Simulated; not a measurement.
# Calculations on AlAs

Part 1: Relaxation

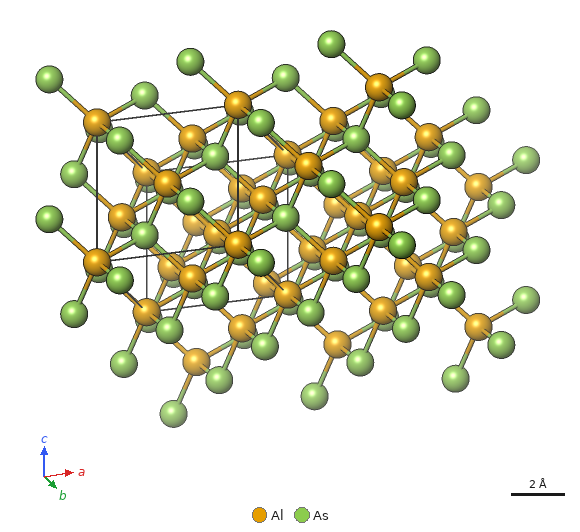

This is the input geometry for a relaxation of crystalline AlAs (set up in F-43m). Style: ball-and-stick. Shown: the conventional cell (4 times the calculation's cell), repeated 2 × 2 × 1 with one cell outlined, from a free direction. Lengths and directions refer to the drawn axes.

Level of theory: DFT PBE, scalar-relativistic, plane waves, PAW.

The input:
```yaml
crystal:
  lattice:
    - [0.0, 2.8304, 2.8304]
    - [2.8304, 0.0, 2.8304]
    - [2.8304, 2.8304, 0.0]
  atoms:
    - { symbol: Al, position: [0.0, 0.0, 0.0] }
    - { symbol: As, position: [0.75, 0.75, 0.75] }
basis:
  ecutwfc: 420
kpoints:
  mp_grid: { grid: [8, 8, 8] }
hamiltonian:
  xc: pbe
scf:
  occupations: { method: gaussian, width: 0.02 }
output:
  forces: true
  stress: true
  eigenvalues: true
  write_density: true
  write_potential: true
  elf: true
  volumetric_format: npy
relax:
  adjacent_minimum: "off"
  f_tol: 0.005
  max_steps: 80
  cell: { stress_tol: 0.05 }
```

Run as
```bash
dft run input.yaml --threads 1 --pin off --max-ram 2560MiB --backend cpu --events-out ev --progress --plain --runs-dir out
```

Where does the relaxation end?

After 2 accepted moves (3 points after the start) the energy has fallen by 6.4 meV per atom. All forces vanish by symmetry, so only the cell relaxes. Pressure: 2.59 GPa at the start and 0.03 GPa at the end. The SCF was repeated once at an unchanged geometry on a basis and grid sized afresh for the cell, which shifted the energy by 0.2 meV per atom at most. The atoms keep their places relative to the cell (all moves are under 0.005 Å). The volume changes by +3.6 %, with a = b = c 5.661 → 5.728 Å (+1.2 %). Among the contacts that change: Al1–As2 2.451 → 2.480 Å. The space group stays F-43m (No. 216).

The end point in the same view:

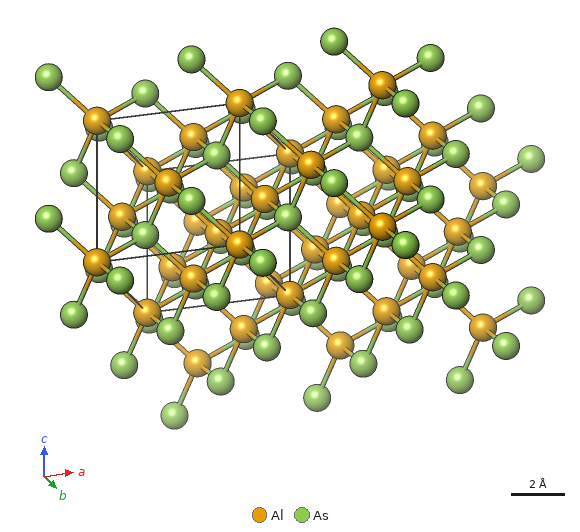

Part 2: Relaxation

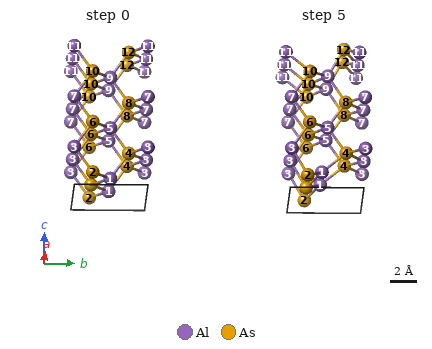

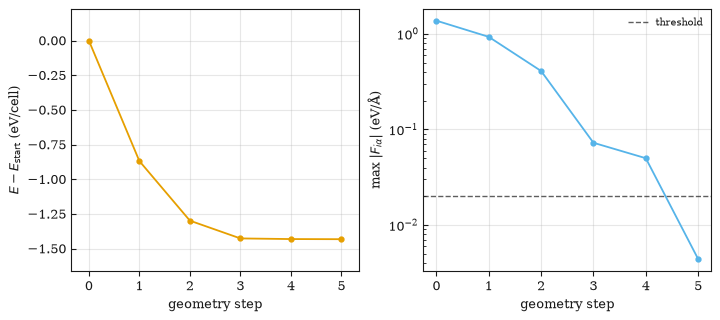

First and last geometry of a relaxation of a slab of composition AlAs (cut from the F-43m phase), with the history of the run. A ball-and-stick model of the 2 × 1 repeat of the cell, outlined in the plane, without the vacuum, seen from a free direction.

Case: (1 1 0) slab, atoms relaxed. The slab is the (1 1 0) face of AlAs.

Computed with an electronic-structure code, DFT PBE, scalar-relativistic, plane waves, PAW.

The input:
```yaml
crystal:
  lattice:
    - [4.0500342343, 0.0, 0.0]
    - [0.0, 5.7276133423, 0.0]
    - [0.0, 0.0, 25.1250855858]
  atoms:
    - { symbol: Al, position: [0.5, 0.5, 0.2985064459] }
    - { symbol: As, position: [0.0, 0.25, 0.2985064459] }
    - { symbol: Al, position: [0.0, 0.0, 0.3791038675] }
    - { symbol: As, position: [0.5, 0.75, 0.3791038675] }
    - { symbol: Al, position: [0.5, 0.5, 0.4597012892] }
    - { symbol: As, position: [0.0, 0.25, 0.4597012892] }
    - { symbol: Al, position: [0.0, 0.0, 0.5402987108] }
    - { symbol: As, position: [0.5, 0.75, 0.5402987108] }
    - { symbol: Al, position: [0.5, 0.5, 0.6208961325] }
    - { symbol: As, position: [0.0, 0.25, 0.6208961325] }
    - { symbol: Al, position: [0.0, 0.0, 0.7014935541] }
    - { symbol: As, position: [0.5, 0.75, 0.7014935541] }
basis:
  ecutwfc: 420
kpoints:
  mp_grid: { grid: [7, 5, 1] }
hamiltonian:
  xc: pbe
scf:
  occupations: { method: gaussian, width: 0.05 }
output:
  forces: true
  eigenvalues: true
  write_density: true
  write_potential: true
  elf: true
  volumetric_format: npy
relax:
  adjacent_minimum: "off"
  f_tol: 0.02
  max_steps: 60
efield:
  axis: 3
  dipole_correction: true
  ramp_width: 0.04
```

Command:
```bash
dft run input.yaml --threads 1 --pin off --max-ram 2560MiB --backend cpu --events-out ev --progress --plain --runs-dir out
```

Did the run converge, and what did it change?

It converged. The largest moves relative to the layer's centre, 0.61 Å, are those of Al1 and Al11. Al1 goes at 34° to the normal (+c side). Largest moves by element: Al 0.61 Å, As 0.24 Å. The lattice vectors keep their values. Near-neighbour distances that change, for instance: Al1–As4 2.480 → 2.444 Å, Al11–As12 2.480 → 2.447 Å, Al3–As6 2.480 → 2.509 Å, Al7–As10 2.480 → 2.500 Å. Bond angles that change, for instance: Al1–As2–Al3 109.5° → 88.7°, Al1–As4–Al5 109.5° → 93.9°, As2–Al1–As4 109.5° → 123.8°. Over 5 geometry steps the energy falls by 1.432 eV per cell of the calculation. Largest force component: 1.4 eV/Å at the start, 0.0044 eV/Å at the end.

Part 3: A change

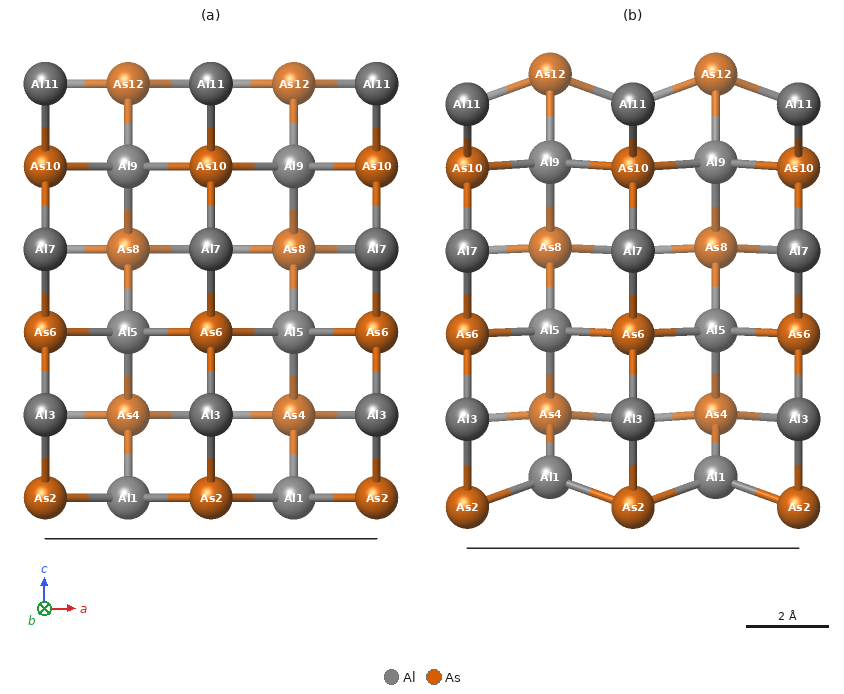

Left: a (1 1 0) slab of AlAs as cut from the relaxed bulk. Right: the same structure after one change, at the same scale. A ball-and-stick model of the 2 × 1 repeat of the cell, outlined in the plane, without the vacuum, seen along the b axis.

The calculation used DFT PBE, scalar-relativistic, plane waves, PAW. Set-up: plane-wave cutoff 420 eV; occupations gaussian; no spin polarisation. The k-mesh is chosen for each cell (8×8×8, 7×5×1). Smearing widths differ between the runs.

The atoms of the slab are relaxed at the bulk's in-plane cell.

Question: How do the computed properties respond?

Answer: The surface energy (mean of the two faces) falls from 1.20 to 0.71 J/m². The top spacing, between the AlAs and AlAs planes, goes from 2.03 to 1.85 Å (−8.6 %), the bottom one (AlAs to AlAs) from 2.03 to 1.85 Å (−8.6 %). The top plane rumples by 0.73 Å. The lattice vectors keep their values. The largest moves relative to the layer's centre, 0.61 Å, are those of Al1 and Al11. Al1 goes at 34° to the normal (+c side). Largest moves by element: Al 0.61 Å, As 0.24 Å. Some distances before and after: Al–As 2.480 → 2.444 to 2.509 Å.

Wall-clock times, where recorded: PBE cell relaxation (2 atoms), 9 s on one thread of Arm Neoverse V1; PBE single point (12 atoms), 99 s on one thread of Intel Xeon at 2.5 GHz (Skylake/Cascade Lake); PBE relaxation (12 atoms), 9.6 min on one thread of Intel Xeon at 2.5 GHz (Skylake/Cascade Lake). This isn't a like-for-like benchmark. The hosts were shared with other jobs. The program was a development build.
